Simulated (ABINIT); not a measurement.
## Run report: W, density-of-states run (part 2 of 2)

W (Fm-3m, 1 atom in the cell); Kohn-Sham DFT of a periodic cell, PBE with D3, DFT+U, JTH PAW PBE v2.0, no spin polarisation (ABINIT 10.8.3); cutoff 571.44 eV, 11×11×11 k-mesh, fermi-dirac of 0.01 eV. The structure derives from an entry of the Crystallography Open Database. The geometry was changed: volume scaled by 0.88.

Geometry of the input (Å; fractional positions):
```
0.0000  1.9453  1.9453
1.9453  0.0000  1.9453
1.9453  1.9453  0.0000
W  0.0000  0.0000  0.0000
```

## The program's output, continued
```
--- !ResultsGS
iteration_state: {dtset: 1, }
comment   : Summary of ground state results
lattice_vectors:
- [  0.0000000,   3.6761153,   3.6761153, ]
- [  3.6761153,   0.0000000,   3.6761153, ]
- [  3.6761153,   3.6761153,   0.0000000, ]
lattice_lengths: [   5.19881,    5.19881,    5.19881, ]
lattice_angles: [ 60.000,  60.000,  60.000, ] # degrees, (23, 13, 12)
lattice_volume:   9.9356751E+01
convergence: {deltae: -9.990E-12, res2:  4.747E-10, residm:  5.579E-08, diffor: null, }
etotal    :  -6.89289451E+01
entropy   :   0.00000000E+00
fermie    :   3.91057916E-01
cartesian_stress_tensor: # hartree/bohr^3
- [ -1.41961664E-03,  -2.95084180E-10,  -3.47957195E-10, ]
- [ -2.95084180E-10,  -1.41961611E-03,   2.66870786E-10, ]
- [ -3.47957195E-10,   2.66870786E-10,  -1.41961622E-03, ]
pressure_GPa:   4.1767E+01
xred      :
- [  0.0000E+00,   0.0000E+00,   0.0000E+00,  W]
cartesian_forces: # hartree/bohr
- [  0.00000000E+00,   0.00000000E+00,   0.00000000E+00, ]
force_length_stats: {min:   0.00000000E+00, max:   0.00000000E+00, mean:   0.00000000E+00, }
...

 Integrated electronic density in atomic spheres:
 ------------------------------------------------
 Atom  Sphere_radius  Integrated_density
    1        2.41189         11.89569227

 ---------- DFT+U DATA ---------------------------------------------------

 ====== For Atom     1, occupations for correlated orbitals. lpawu =   2

 == Occupation matrix for correlated orbitals:

 Up component only...
     0.24350    0.00000    0.00000   -0.00000   -0.00000
     0.00000    0.24350    0.00000   -0.00000   -0.00000
     0.00000    0.00000    0.18306    0.00000    0.00000
    -0.00000   -0.00000    0.00000    0.24350   -0.00000
    -0.00000   -0.00000    0.00000   -0.00000    0.18306

================================================================================

 ----iterations are completed or convergence reached----

 Mean square residual over all n,k,spin=   17.453E-12; max=  55.789E-09
 reduced coordinates (array xred) for    1 atoms
       0.000000000000      0.000000000000      0.000000000000
 rms dE/dt=  2.5836E-07; max dE/dt=  1.3148E-07; dE/dt below (all hartree)
    1       0.000000131477      0.000000101119     -0.000000415620

 cartesian coordinates (angstrom) at end:
    1      0.00000000000000     0.00000000000000     0.00000000000000

 cartesian forces (hartree/bohr) at end:
    1      0.00000000000000     0.00000000000000     0.00000000000000
 frms,max,avg= 0.0000000E+00 0.0000000E+00   6.066E-08  5.240E-08 -8.817E-08 h/b

 cartesian forces (eV/Angstrom) at end:
    1      0.00000000000000     0.00000000000000     0.00000000000000
 frms,max,avg= 0.0000000E+00 0.0000000E+00   3.119E-06  2.695E-06 -4.534E-06 e/A
 length scales=  5.198812172716  5.198812172716  5.198812172716 bohr
              =  2.751092923700  2.751092923700  2.751092923700 angstroms
 Fermi (or HOMO) energy (hartree) =   0.39106   Average Vxc (hartree)=  -0.50330
 Eigenvalues (hartree) for nkpt= 666  k points:
 kpt#   1, nband= 11, wtk=  0.00075, kpt=  0.0000  0.0000  0.0000 (reduced coord)
  -2.33014   -0.98627   -0.98627   -0.98627    0.02678    0.36721    0.36721    0.36721
   0.50704    0.50704    0.86368
      occupation numbers for kpt#   1
   2.00000    2.00000    2.00000    2.00000    2.00000    2.00000    2.00000    2.00000
   0.00000    0.00000    0.00000
 prteigrs : prtvol=0 or 1, do not print more k-points.

--- !EnergyTerms
iteration_state     : {dtset: 1, }
comment             : Components of total free energy in Hartree
kinetic             :  6.87003227060710E+00
hartree             :  9.43321718922411E+00
xc                  : -7.70831901284396E+00
Ewald energy        : -6.11129468911443E+01
psp_core            :  6.63282062259166E+00
local_psp           : -2.66174670748788E+01
PAW spherical_terms :  3.59871858641776E+00
VdWaals_dft_d       : -2.49928950317077E-02
internal            : -6.89289372050581E+01
'-kT*entropy'       : -9.45108938802342E-06
total_energy        : -6.89289466561475E+01
total_energy_eV     : -1.87565219098905E+03
...

--- !EnergyTermsDC
iteration_state     : {dtset: 1, }
comment             : '"Double-counting" decomposition of free energy'
band_energy         : -9.05817582209209E+00
Ewald energy        : -6.11129468911443E+01
psp_core            :  6.63282062259166E+00
xc_dc               : -1.28351688767667E+01
PAW spherical_terms :  7.46952819171238E+00
VdWaals_dft_d       : -2.49928950317077E-02
internal            : -6.89289356707307E+01
'-kT*entropy'       : -9.45108938802342E-06
total_energy_dc     : -6.89289451218201E+01
total_energy_dc_eV  : -1.87565214923787E+03
...

--- !EnergyTermsWithPAWCore
iteration_state     : {dtset: 1, }
comment             : 'Components of total free energy, including PAW core contributions'
Total energy        : -1.61428282680663E+04
Total energy DC     : -1.61428282665319E+04
Total energy (eV)   : -4.39268735104892E+05
Total energy DC (eV): -4.39268735063140E+05
...

 Cartesian components of stress tensor (hartree/bohr^3)
  sigma(1 1)= -1.41961664E-03  sigma(3 2)=  2.66870786E-10
  sigma(2 2)= -1.41961611E-03  sigma(3 1)= -3.47957195E-10
  sigma(3 3)= -1.41961622E-03  sigma(2 1)= -2.95084180E-10

-Cartesian components of stress tensor (GPa)         [Pressure=  4.1767E+01 GPa]
- sigma(1 1)= -4.17665635E+01  sigma(3 2)=  7.85160959E-06
- sigma(2 2)= -4.17665480E+01  sigma(3 1)= -1.02372541E-05
- sigma(3 3)= -4.17665510E+01  sigma(2 1)= -8.68167630E-06

================================================================================
== DATASET  2 ==================================================================

--- !DatasetInfo
iteration_state: {dtset: 2, }
dimensions: {natom: 1, nkpt: 1688, mband: 13, nsppol: 1, nspinor: 1, nspden: 1, mpw: 471, }
cutoff_energies: {ecut:  21.0, pawecutdg:  42.0, }
electrons: {nelect:   1.40000000E+01, charge:   0.00000000E+00, occopt:   3.00000000E+00, tsmear:   3.67490000E-04, }
meta: {optdriver: 0, ionmov: 0, optcell: 0, iscf: -3, paral_kgb: 0, }
...

 mkfilename : getden/=0, take file _DEN from output of DATASET   1.

 Exchange-correlation functional for the present dataset will be:
  GGA: Perdew-Burke-Ernzerhof functional - ixc=11
  J.P.Perdew, K.Burke, M.Ernzerhof, PRL 77, 3865 (1996)

 Real(R)+Recip(G) space primitive vectors, cartesian coordinates (Bohr,Bohr^-1):
 R(1)=  0.0000000  3.6761153  3.6761153  G(1)= -0.1360131  0.1360131  0.1360131
 R(2)=  3.6761153  0.0000000  3.6761153  G(2)=  0.1360131 -0.1360131  0.1360131
 R(3)=  3.6761153  3.6761153  0.0000000  G(3)=  0.1360131  0.1360131 -0.1360131
 Unit cell volume ucvol=  9.9356751E+01 bohr^3
 Angles (23,13,12)=  6.00000000E+01  6.00000000E+01  6.00000000E+01 degrees

 Coarse grid specifications (used for wave-functions):

 getcut: wavevector=  0.0000  0.0000  0.0000  ngfft=  24  24  24
         ecut(hartree)=     21.000   => boxcut(ratio)=   2.23786

 getcut : COMMENT -
  Note that boxcut > 2.2 ; recall that boxcut=Gcut(box)/Gcut(sphere) = 2
  is sufficient for exact treatment of convolution.
  Such a large boxcut is a waste : you could raise ecut
  e.g. ecut=   26.292022 Hartrees makes boxcut=2

 Fine grid specifications (used for densities):

 getcut: wavevector=  0.0000  0.0000  0.0000  ngfft=  32  32  32
         ecut(hartree)=     42.000   => boxcut(ratio)=   2.10987
--------------------------------------------------------------------------------

 ******************************************
 DFT+U Method used: FLL
 ******************************************

================================================================================

--- !BeginCycle
iteration_state: {dtset: 2, }
solver: {iscf: -3, nstep: 150, nline: 4, wfoptalg: 10, }
tolerances: {tolwfr: 1.00E-10, }
...

     iter   Etot(hartree)      deltaE(h)  residm     vres2
 Non-SCF case, kpt    1 (  0.00000  0.00000  0.00000), residuals and eigenvalues=
  5.11E-11  4.90E-11  3.90E-11  1.62E-11  6.89E-11  1.82E-11  4.32E-11  3.86E-11
  3.43E-11  2.39E-11  9.78E-11  7.21E-11  2.73E-09
 -2.3301E+00 -9.8626E-01 -9.8626E-01 -9.8626E-01  2.6783E-02  3.6322E-01
  3.6322E-01  3.6322E-01  4.9795E-01  4.9795E-01  8.6368E-01  1.0788E+00
  1.0788E+00
 prteigrs : prtvol=0 or 1, do not print more k-points.

--- !ResultsGS
iteration_state: {dtset: 2, }
comment   : Summary of ground state results
lattice_vectors:
- [  0.0000000,   3.6761153,   3.6761153, ]
- [  3.6761153,   0.0000000,   3.6761153, ]
- [  3.6761153,   3.6761153,   0.0000000, ]
lattice_lengths: [   5.19881,    5.19881,    5.19881, ]
lattice_angles: [ 60.000,  60.000,  60.000, ] # degrees, (23, 13, 12)
lattice_volume:   9.9356751E+01
convergence: {deltae:  0.000E+00, res2:  0.000E+00, residm:  1.000E-10, diffor:  0.000E+00, }
etotal    :  -6.89289451E+01
entropy   :   0.00000000E+00
fermie    :   3.87286578E-01
cartesian_stress_tensor: null
pressure_GPa: null
xred      :
- [  0.0000E+00,   0.0000E+00,   0.0000E+00,  W]
cartesian_forces: null
force_length_stats: {min: null, max: null, mean: null, }
...

 Integrated electronic density in atomic spheres:
 ------------------------------------------------
 Atom  Sphere_radius  Integrated_density
    1        2.41189         11.91446811

 ---------- DFT+U DATA ---------------------------------------------------

 ====== For Atom     1, occupations for correlated orbitals. lpawu =   2

 == Occupation matrix for correlated orbitals:

 Up component only...
     0.24459    0.00000   -0.00000   -0.00000    0.00000
     0.00000    0.24459    0.00000   -0.00000    0.00000
    -0.00000    0.00000    0.18852    0.00000   -0.00000
    -0.00000   -0.00000    0.00000    0.24459   -0.00000
     0.00000    0.00000   -0.00000   -0.00000    0.18852

================================================================================

 ----iterations are completed or convergence reached----

 Mean square residual over all n,k,spin=   40.458E-12; max=  99.999E-12
 reduced coordinates (array xred) for    1 atoms
       0.000000000000      0.000000000000      0.000000000000

 cartesian coordinates (angstrom) at end:
    1      0.00000000000000     0.00000000000000     0.00000000000000
 length scales=  5.198812172716  5.198812172716  5.198812172716 bohr
              =  2.751092923700  2.751092923700  2.751092923700 angstroms
 Eigenvalues (hartree) for nkpt=1688  k points:
 kpt#   1, nband= 13, wtk=  0.00030, kpt=  0.0000  0.0000  0.0000 (reduced coord)
  -2.33014   -0.98626   -0.98626   -0.98626    0.02678    0.36322    0.36322    0.36322
   0.49795    0.49795    0.86368    1.07879    1.07879
      occupation numbers for kpt#   1
   2.00000    2.00000    2.00000    2.00000    2.00000    2.00000    2.00000    2.00000
   0.00000    0.00000    0.00000    0.00000    0.00000
 prteigrs : prtvol=0 or 1, do not print more k-points.

--- !EnergyTerms
iteration_state     : {dtset: 2, }
comment             : Components of total free energy in Hartree
kinetic             :  6.90131704886361E+00
hartree             :  9.43322665885671E+00
xc                  : -7.70831807126936E+00
Ewald energy        : -6.11129468911443E+01
psp_core            :  6.63282062259166E+00
local_psp           : -2.66174802867131E+01
PAW spherical_terms :  3.59872292137458E+00
VdWaals_dft_d       : -2.49928950317077E-02
internal            : -6.88976508924719E+01
'-kT*entropy'       : -9.89144774195360E-06
total_energy        : -6.88976607839197E+01
total_energy_eV     : -1.87480085903582E+03
...

--- !EnergyTermsDC
iteration_state     : {dtset: 2, }
comment             : '"Double-counting" decomposition of free energy'
band_energy         : -9.07850183551719E+00
Ewald energy        : -6.11129468911443E+01
psp_core            :  6.63282062259166E+00
xc_dc               : -1.28351788286287E+01
PAW spherical_terms :  7.46952972453917E+00
VdWaals_dft_d       : -2.49928950317077E-02
internal            : -6.89492701031910E+01
'-kT*entropy'       : -9.89144774195360E-06
total_energy_dc     : -6.89492799946388E+01
total_energy_dc_eV  : -1.87620548931641E+03
...

--- !EnergyTermsWithPAWCore
iteration_state     : {dtset: 2, }
comment             : 'Components of total free energy, including PAW core contributions'
Total energy        : -1.61427969821940E+04
Total energy DC     : -1.61428486014048E+04
Total energy (eV)   : -4.39267883772938E+05
Total energy DC (eV): -4.39269288403219E+05
...

== END DATASET(S) ==============================================================
================================================================================

 -outvars: echo values of variables after computation  --------
            acell      5.1988121727E+00  5.1988121727E+00  5.1988121727E+00 Bohr
           etotal1    -6.8928945122E+01
           etotal2    -6.8928945122E+01
            fcart1     0.0000000000E+00  0.0000000000E+00  0.0000000000E+00
            rprim      0.0000000000E+00  7.0710678120E-01  7.0710678120E-01
                       7.0710678120E-01  0.0000000000E+00  7.0710678120E-01
                       7.0710678120E-01  7.0710678120E-01  0.0000000000E+00
           strten1    -1.4196166379E-03 -1.4196161104E-03 -1.4196162157E-03
                       2.6687078580E-10 -3.4795719542E-10 -2.9508417963E-10
 Calculation completed.
```

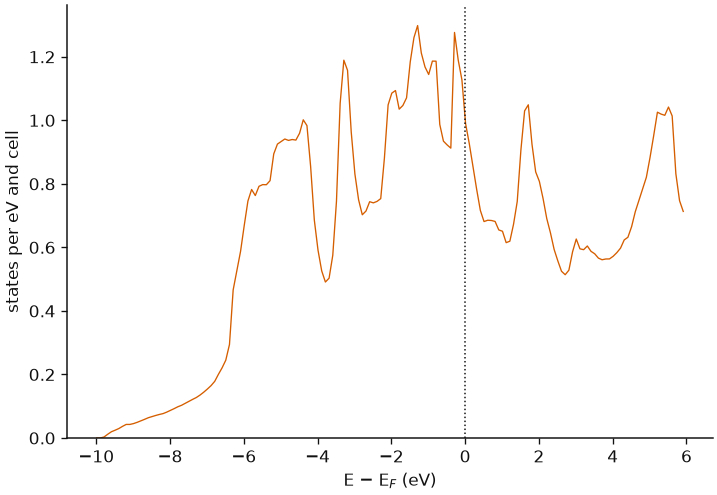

Figure 1. Density of states from the levels on the mesh of the run, whose fine structure reflects that mesh, with energies from the Fermi level of the run. At the top of the window the curve may fall because the computed bands end.

## Summary

- outcome: converged
- space group (tolerance 0.01 Å): Fm-3m (225)
- electrons treated: 14
- free energy: −1875.6521 eV
- Fermi energy: 10.641 eV
- gap on the k-point mesh: none (metallic)
- pressure: 41.77 GPa
- largest force (length of the vector): under 0.001 eV/Å
- wall time: 4 min
- peak memory: 0.29 GiB

## Notes

Spin–orbit coupling is left out, which matters for W. The cell is under a pressure of 42 GPa at this level, so it is not at its equilibrium volume.

Hardware: one thread of AMD EPYC 7R13 (Zen 3). The host was shared with other jobs.
